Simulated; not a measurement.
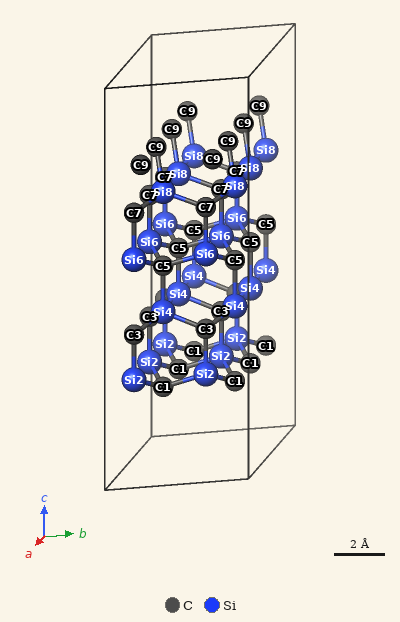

Figure 1. The starting structure (ball-and-stick view of the 3 × 2 repeat of the cell, with the vacuum cut short, seen slightly off an axis; atoms are numbered from 1 in the order of the input). An atom can appear more than once, as a periodic image.

## Run report: Si4C5, geometry relaxation (part 1 of 4)

Si4C5 (slab, 9 atoms in the cell), computed with DFT r2SCAN, scalar-relativistic, plane waves, PAW, spin-polarised.

The structure derives from an entry of the Crystallography Open Database. The input holds or restrains some coordinates. Forces given for the steps count only the free coordinates. It belongs to a series of runs on one base structure; here: C put at a bridge C-Si site. Figures and captions count atoms from 1; the log counts them from 0 in places.

## The input
```yaml
crystal:
  lattice:
    - [3.075195007, 0.0, 0.0]
    - [-1.5375975035, 2.6631969976, 0.0]
    - [0.0, 0.0, 27.199261706]
  atoms:
    - { symbol: C, position: [0.3333333333, 0.6666666667, 0.3125084824] }
    - { symbol: Si, position: [0.6666666667, 0.3333333333, 0.335560999] }
    - { symbol: C, position: [0.6666666667, 0.3333333333, 0.4053081861] }
    - { symbol: Si, position: [0.3333333333, 0.6666666667, 0.4283607026] }
    - { symbol: C, position: [0.3333333333, 0.6666666667, 0.4992708167] }
    - { symbol: Si, position: [0.6666666667, 0.3333333333, 0.5209639297] }
    - { symbol: C, position: [0.6666666667, 0.3333333333, 0.5930815403] }
    - { symbol: Si, position: [0.3333333333, 0.6666666667, 0.613795814] }
    - { symbol: C, position: [0.0, 0.5, 0.6748268823], spin: 2.0 }
basis:
  ecutwfc: 500
kpoints:
  mp_grid: { grid: [9, 9, 1] }
hamiltonian:
  xc: r2scan
scf:
  occupations: { method: gaussian, width: 0.05 }
output:
  forces: true
  eigenvalues: true
  populations: true
  write_density: true
  write_potential: true
  elf: true
  volumetric_format: npy
magnetization:
  spin_polarized: true
relax:
  adjacent_minimum: "off"
  f_tol: 0.03
  max_steps: 70
  constraints: [{ sites: [0, 1, 2, 3] }]
efield:
  axis: 3
  dipole_correction: true
  ramp_width: 0.04
```

Run on 2 threads of AMD EPYC (Zen 3), 192 GiB of memory available, shared host.

Run as:
```bash
dft run input.yaml --threads 2 --pin off --max-ram 5120MiB --backend cpu --events-out ev --progress --plain --runs-dir out
```

## Log
```
Engine: dft, x86_64-unknown-linux-gnu
Pseudopotentials: kind: paw
Pseudopotential: C, paw, valence charge 4, recommended cutoff 500 eV (meta_gga), C.paw
Pseudopotential: Si, paw, valence charge 4, recommended cutoff 500 eV (meta_gga), Si.paw
Functional definition: r2SCAN
  parameter k0 = 0.174
  parameter k1 = 0.065
  parameter a1 = 4.9479
  exchange = r2scan_x(k0 = k0, k1 = k1, a1 = a1)
  correlation = r2scan_c
Crystal: 9 atoms, lattice volume = 222.758 Å³
Basis set: ecut = 500 eV, 5715 PW (Γ), exchange–correlation on 96×96×800 points (64 copies of the dense FFT grid, shifted against one another)
Bands: 28, of which v1, the nominal top of the filled ones, is band 18 counted from 1 (17 counted from 0)
Symmetry: 2 space group operations
k-points: 25 of 81 (time reversal used)
Non-local potential: C, projectors of the file, l = 0: 2, l = 1: 2, l = 2: 1
Non-local potential: Si, projectors of the file, l = 0: 2, l = 1: 2, l = 2: 2
PAW form: soft (Blöchl's): semilocal exchange-correlation on the pseudo side does not see the compensation charge
PAW frozen core: C, regenerated for the run's functional (the file was generated under x = pbe(κ = 0.804, μ = 0.2195149727645171), c = pbe(β = 0.06672455060314922))
PAW frozen core: Si, regenerated for the run's functional (the file was generated under x = pbe(κ = 0.804, μ = 0.2195149727645171), c = pbe(β = 0.06672455060314922))
PAW one-centre angular grid: C, 302 points (default); XC on 239 of its mesh's 2573 points in the sphere
PAW one-centre angular grid: Si, 302 points (default); XC on 160 Gauss nodes
Initial density: superposition of atomic densities (neutral atoms: chi_scale 0, normalization atom)
Starting moments: Σ|m| = 2 μB on 1 of 9 sites
Initial wavefunctions: pseudopotential atomic-orbital guess
Functional: x = r2scan, c = r2scan; τ floored in thin density (d = 2e-4 eV/Å³)
SCF iter   1: F=—  HF=-3813.650348 eV  |F-HF|=—  |Δ(HF+E_count)|=         —  Δρ=5.05e-2 (↑5.05e-2 ↓4.62e-2)  dr2=7.52e1  dr2_τ=6.39e-1  dr2_m=2.09e-1  M=1.427 μB ∫|m|=1.433 μB  β_m=0.30  ethr=3.10e-3  p=0.000 e·Å  D=1.26e-9 V/Å  ΔV_dip=-0.00 eV  dr2_dipole=3.26e1  V_vac-E_F(+/−)=8.23/8.23 eV  ⟨swp⟩=9.5  Hψ=9702  notcnv=0  defer=33
efield: sawtooth ramp at fractional position 0.9737 (placed from the atoms, in the widest stretch of the axis that holds none; the zero of the levels goes with the place), width 0.0400; the density the first Hamiltonian is built on has a dipole p = 0.000 e·Å; the dipole correction subtracts the counter field D = 1.26e-9 V/Å, which shifts the + side's vacuum level by -0.00 eV against the − side's; the planar-averaged density in the ramp window peaks in size at 4.2e-8 e/Å³
preconditioner: auto → none  [insulator: Δε(μ)=0.074 eV  Ē_g=12.579 eV  σ=0.050 eV  W_gap=0.60  n_scr=16 (ndim 8)  ℏωp=14.9 eV  f_vac=0.509  D(μ)=2.28/eV (n_scr^D=10)  ε∞_Penn≈2.4]
SCF iter   2: F=—  HF=-4333.246058 eV  |F-HF|=—  |Δ(HF+E_count)|=    5.20e2  Δρ=1.68e-1 (↑1.51e-1 ↓1.68e-1)  dr2=1.70e4  dr2_τ=4.46e0  dr2_m=5.85e-1  M=0.720 μB ∫|m|=0.931 μB  β_m=0.30  ethr=3.10e-3  p=2.688 e·Å  D=2.18e0 V/Å  ΔV_dip=-59.40 eV  dr2_dipole=1.65e4  V_vac-E_F(+/−)=-11.60/47.80 eV  ⟨swp⟩=29.4  Hψ=36194  notcnv=0  defer=339  κ⁻¹=1.0e0(r=1)
SCF iter   3: F=—  HF=-3831.280263 eV  |F-HF|=—  |Δ(HF+E_count)|=    5.02e2  Δρ=6.60e-2 (↑5.88e-2 ↓6.60e-2)  dr2=9.56e2  dr2_τ=1.76e0  dr2_m=1.03e-1  M=0.182 μB ∫|m|=0.623 μB  β_m=0.30  ethr=3.10e-3  p=-0.045 e·Å  D=-3.67e-2 V/Å  ΔV_dip=1.00 eV  dr2_dipole=5.02e2  V_vac-E_F(+/−)=16.81/15.92 eV  ⟨swp⟩=15.9  Hψ=17485  notcnv=0  defer=228  κ⁻¹=6.8e-3(r=2)
SCF iter   4: F=—  HF=-3808.769969 eV  |F-HF|=—  |Δ(HF+E_count)|=    2.25e1  Δρ=2.04e-2 (↑2.04e-2 ↓2.00e-2)  dr2=1.14e1  dr2_τ=6.91e-1  dr2_m=1.24e-2  M=0.571 μB ∫|m|=0.609 μB  β_m=1.00  ethr=3.10e-3  p=-0.158 e·Å  D=-1.28e-1 V/Å  ΔV_dip=3.48 eV  dr2_dipole=3.85e0  V_vac-E_F(+/−)=11.73/8.29 eV  ⟨swp⟩=11.6  Hψ=10043  notcnv=0  defer=180  κ⁻¹=8.2e-5(r=3)
SCF iter   5: F=—  HF=-3808.258973 eV  |F-HF|=—  |Δ(HF+E_count)|=   5.11e-1  Δρ=1.50e-2 (↑1.50e-2 ↓1.29e-2)  dr2=9.15e0  dr2_τ=1.32e-2  dr2_m=8.51e-3  M=0.535 μB ∫|m|=0.556 μB  β_m=0.30  ethr=3.10e-3  p=-0.167 e·Å  D=-1.36e-1 V/Å  ΔV_dip=3.70 eV  dr2_dipole=5.70e0  V_vac-E_F(+/−)=11.14/7.47 eV  ⟨swp⟩=8.6  Hψ=4815  notcnv=0  defer=137  κ⁻¹=5.3e-5(r=4)
SCF iter   6: F=—  HF=-3808.170315 eV  |F-HF|=—  |Δ(HF+E_count)|=   8.87e-2  Δρ=1.29e-2 (↑1.05e-2 ↓1.29e-2)  dr2=4.96e0  dr2_τ=2.80e-2  dr2_m=8.47e-3  M=0.495 μB ∫|m|=0.536 μB  β_m=1.20  ethr=3.10e-3  p=-0.187 e·Å  D=-1.52e-1 V/Å  ΔV_dip=4.14 eV  dr2_dipole=2.04e0  V_vac-E_F(+/−)=11.48/7.38 eV  ⟨swp⟩=5.5  Hψ=3129  notcnv=0  defer=114
Mixer restart at iter 6: flushing history
spin-set hold released at iteration 6 (site moments contracting): the magnetisation degrees of freedom join the quasi-Newton model from the next iteration; the mixer history was flushed
SCF iter   7: F=—  HF=-3836.727131 eV  |F-HF|=—  |Δ(HF+E_count)|=    2.86e1  Δρ=5.24e-2 (↑5.24e-2 ↓4.56e-2)  dr2=1.01e3  dr2_τ=4.16e-1  dr2_m=7.31e-2  M=0.071 μB ∫|m|=0.112 μB  β_m=1.20  ethr=3.10e-3  p=-0.860 e·Å  D=-6.98e-1 V/Å  ΔV_dip=19.00 eV  dr2_dipole=7.45e2  V_vac-E_F(+/−)=17.15/-1.82 eV  ⟨swp⟩=19.6  Hψ=16523  notcnv=0  defer=202  κ⁻¹=1.0e0(r=1)
SCF iter   8: F=—  HF=-3808.272289 eV  |F-HF|=—  |Δ(HF+E_count)|=    2.85e1  Δρ=1.22e-2 (↑1.22e-2 ↓7.45e-3)  dr2=9.77e0  dr2_τ=1.95e-2  dr2_m=4.38e-2  M=0.863 μB ∫|m|=0.882 μB  β_m=1.10  ethr=3.10e-3  p=-0.133 e·Å  D=-1.08e-1 V/Å  ΔV_dip=2.95 eV  dr2_dipole=6.50e0  V_vac-E_F(+/−)=10.65/7.73 eV  ⟨swp⟩=12.1  Hψ=9435  notcnv=0  defer=235  κ⁻¹=3.0e-4(r=2)
SCF iter   9: F=—  HF=-3808.222115 eV  |F-HF|=—  |Δ(HF+E_count)|=   5.02e-2  Δρ=1.18e-2 (↑8.54e-3 ↓1.18e-2)  dr2=1.00e0  dr2_τ=9.91e-3  dr2_m=1.41e-1  M=1.301 μB ∫|m|=1.334 μB  β_m=0.37  ethr=3.10e-3  p=-0.105 e·Å  D=-8.51e-2 V/Å  ΔV_dip=2.32 eV  dr2_dipole=3.38e-1  V_vac-E_F(+/−)=9.39/7.10 eV  ⟨swp⟩=4.3  Hψ=2352  notcnv=0  defer=212  κ⁻¹=3.8e-5(r=3)
SCF iter  10: F=—  HF=-3808.280161 eV  |F-HF|=—  |Δ(HF+E_count)|=   5.80e-2  Δρ=1.02e-2 (↑7.17e-3 ↓1.02e-2)  dr2=5.81e-1  dr2_τ=2.03e-3  dr2_m=1.12e-1  M=1.300 μB ∫|m|=1.337 μB  β_m=0.46  ethr=2.78e-3  p=-0.081 e·Å  D=-6.62e-2 V/Å  ΔV_dip=1.80 eV  dr2_dipole=2.12e-1  V_vac-E_F(+/−)=8.85/7.07 eV  ⟨swp⟩=2.7  Hψ=1800  notcnv=0  defer=206  κ⁻¹=1.4e-5(r=4)
SCF iter  11: F=—  HF=-3808.451739 eV  |F-HF|=—  |Δ(HF+E_count)|=   1.72e-1  Δρ=6.53e-3 (↑4.50e-3 ↓6.53e-3)  dr2=5.78e-1  dr2_τ=8.62e-4  dr2_m=4.38e-2  M=1.282 μB ∫|m|=1.340 μB  β_m=1.20  ethr=1.61e-3  p=-0.050 e·Å  D=-4.09e-2 V/Å  ΔV_dip=1.11 eV  dr2_dipole=2.93e-1  V_vac-E_F(+/−)=7.92/6.81 eV  ⟨swp⟩=3.2  Hψ=2067  notcnv=0  defer=205  κ⁻¹=1.3e-5(r=5)
SCF iter  12: F=—  HF=-3808.562366 eV  |F-HF|=—  |Δ(HF+E_count)|=   1.11e-1  Δρ=1.99e-3 (↑1.70e-3 ↓1.99e-3)  dr2=1.70e-1  dr2_τ=5.58e-4  dr2_m=5.38e-3  M=1.094 μB ∫|m|=1.228 μB  β_m=1.20  ethr=1.60e-3  p=-0.022 e·Å  D=-1.76e-2 V/Å  ΔV_dip=0.48 eV  dr2_dipole=1.19e-1  V_vac-E_F(+/−)=6.90/6.43 eV  ⟨swp⟩=5.0  Hψ=2897  notcnv=0  defer=218  κ⁻¹=1.6e-6(r=6)
SCF iter  13: F=—  HF=-3808.562203 eV  |F-HF|=—  |Δ(HF+E_count)|=   1.63e-4  Δρ=1.03e-3 (↑1.03e-3 ↓9.35e-4)  dr2=8.11e-2  dr2_τ=1.59e-4  dr2_m=1.04e-3  M=1.031 μB ∫|m|=1.173 μB  β_m=1.20  ethr=4.72e-4  p=-0.032 e·Å  D=-2.57e-2 V/Å  ΔV_dip=0.70 eV  dr2_dipole=6.16e-2  V_vac-E_F(+/−)=6.94/6.24 eV  ⟨swp⟩=4.9  Hψ=2375  notcnv=0  defer=236  κ⁻¹=8.1e-7(r=7)
SCF iter  14: F=—  HF=-3808.561323 eV  |F-HF|=—  |Δ(HF+E_count)|=   8.80e-4  Δρ=1.14e-3 (↑6.48e-4 ↓1.14e-3)  dr2=1.74e-2  dr2_τ=8.16e-5  dr2_m=6.85e-4  M=0.985 μB ∫|m|=1.117 μB  β_m=1.20  ethr=2.25e-4  p=-0.051 e·Å  D=-4.18e-2 V/Å  ΔV_dip=1.14 eV  dr2_dipole=1.66e-3  V_vac-E_F(+/−)=7.08/5.94 eV  ⟨swp⟩=5.4  Hψ=2515  notcnv=0  defer=226  κ⁻¹=9.8e-8(r=8)
SCF iter  15: F=—  HF=-3808.562682 eV  |F-HF|=—  |Δ(HF+E_count)|=   1.36e-3  Δρ=1.26e-3 (↑5.91e-4 ↓1.26e-3)  dr2=4.69e-2  dr2_τ=1.13e-4  dr2_m=7.98e-4  M=0.987 μB ∫|m|=1.115 μB  β_m=1.20  ethr=4.85e-5  p=-0.059 e·Å  D=-4.75e-2 V/Å  ΔV_dip=1.29 eV  dr2_dipole=1.85e-2  V_vac-E_F(+/−)=7.07/5.78 eV  ⟨swp⟩=2.6  Hψ=2052  notcnv=0  defer=206  κ⁻¹=1.0e-7(r=8)
SCF iter  16: F=—  HF=-3808.562823 eV  |F-HF|=—  |Δ(HF+E_count)|=   1.42e-4  Δρ=8.18e-4 (↑6.63e-4 ↓8.18e-4)  dr2=3.13e-2  dr2_τ=7.00e-5  dr2_m=4.13e-4  M=0.988 μB ∫|m|=1.117 μB  β_m=1.20  ethr=4.85e-5  p=-0.063 e·Å  D=-5.13e-2 V/Å  ΔV_dip=1.39 eV  dr2_dipole=1.35e-2  V_vac-E_F(+/−)=7.06/5.67 eV  ⟨swp⟩=1.6  Hψ=1351  notcnv=0  defer=201  κ⁻¹=3.0e-6(r=8)
SCF iter  17: F=—  HF=-3808.563778 eV  |F-HF|=—  |Δ(HF+E_count)|=   9.54e-4  Δρ=4.90e-4 (↑1.14e-4 ↓4.90e-4)  dr2=8.99e-3  dr2_τ=1.41e-5  dr2_m=1.40e-4  M=0.986 μB ∫|m|=1.115 μB  β_m=1.20  ethr=4.85e-5  p=-0.075 e·Å  D=-6.06e-2 V/Å  ΔV_dip=1.65 eV  dr2_dipole=4.59e-3  V_vac-E_F(+/−)=7.09/5.44 eV  ⟨swp⟩=2.3  Hψ=1580  notcnv=0  defer=200  κ⁻¹=1.0e-4(r=8)
SCF iter  18: F=—  HF=-3808.563977 eV  |F-HF|=—  |Δ(HF+E_count)|=   2.00e-4  Δρ=2.16e-4 (↑1.27e-4 ↓2.16e-4)  dr2=6.70e-4  dr2_τ=4.75e-6  dr2_m=4.95e-5  M=0.988 μB ∫|m|=1.122 μB  β_m=1.20  ethr=2.50e-5  p=-0.076 e·Å  D=-6.15e-2 V/Å  ΔV_dip=1.67 eV  dr2_dipole=4.87e-4  V_vac-E_F(+/−)=7.06/5.39 eV  ⟨swp⟩=2.4  Hψ=1535  notcnv=0  defer=200  κ⁻¹=6.8e-5(r=8)
SCF iter  19: F=—  HF=-3808.564070 eV  |F-HF|=—  |Δ(HF+E_count)|=   9.29e-5  Δρ=4.84e-5 (↑4.73e-5 ↓4.84e-5)  dr2=6.13e-5  dr2_τ=1.31e-7  dr2_m=6.30e-7  M=0.987 μB ∫|m|=1.118 μB  β_m=1.20  ethr=1.86e-6  p=-0.078 e·Å  D=-6.30e-2 V/Å  ΔV_dip=1.71 eV  dr2_dipole=2.01e-5  V_vac-E_F(+/−)=7.08/5.36 eV  ⟨swp⟩=2.2  Hψ=1797  notcnv=0  defer=198  κ⁻¹=2.2e-5(r=8)
SCF iter  20: F=—  HF=-3808.564103 eV  |F-HF|=—  |Δ(HF+E_count)|=   3.24e-5  Δρ=4.08e-5 (↑2.17e-5 ↓4.08e-5)  dr2=3.25e-5  dr2_τ=1.55e-7  dr2_m=1.10e-6  M=0.987 μB ∫|m|=1.118 μB  β_m=1.20  ethr=1.70e-7  p=-0.078 e·Å  D=-6.33e-2 V/Å  ΔV_dip=1.72 eV  dr2_dipole=1.96e-5  V_vac-E_F(+/−)=7.07/5.35 eV  ⟨swp⟩=2.6  Hψ=1960  notcnv=0  defer=201  κ⁻¹=1.9e-5(r=8)
SCF iter  21: F=-3808.564095 eV  HF=-3808.564110 eV  |F-HF|=1.53e-5  |Δ(HF+E_count)|=   7.29e-6  Δρ=1.38e-5 (↑9.53e-6 ↓1.38e-5)  dr2=1.06e-5  dr2_τ=1.53e-8  dr2_m=4.85e-8  M=0.987 μB ∫|m|=1.117 μB  ethr=6.25e-8  p=-0.078 e·Å  D=-6.37e-2 V/Å  ΔV_dip=1.73 eV  dr2_dipole=6.25e-6  V_vac-E_F(+/−)=7.07/5.34 eV  ⟨swp⟩=35.5  Hψ=22735  notcnv=0
SCF 1 converged in 21 iterations: F = -3808.564095 eV  dr2 = 1.06e-5
  greatest PAW one-centre occupation: 0.758 electrons in one spin orbital (limit 2), on the C atom at site 8 (counted from 0), in its partial waves of l = 0
relax step   1: F+E_penalty+E_count = -3808.56409465 eV  Δ(F+E_penalty+E_count) = +0.000e0 eV  max|allowed force component| = 1.599e0 eV/Å  Δτ_max = 0.0000 Å  (21 SCF iters, dr2 threshold 2.25e-5 eV, accepted)
Initial density: handed on by an earlier stage of this run
Starting moments: Σ|m| = 2 μB on 1 of 9 sites; this step starts from the density that it was given
Initial wavefunctions: those handed on with the density
iter 1 solved again at ethr=2.00e-4 eV; its pass at ethr=3.10e-3 eV (dr2=7.20e-2 eV) is discarded
```

The r2SCAN relaxation behind this (9 atoms in its input) needed 17 min of wall time on 2 threads of AMD EPYC 7R43 (Zen 3). The machine was shared, and the program was a development build.
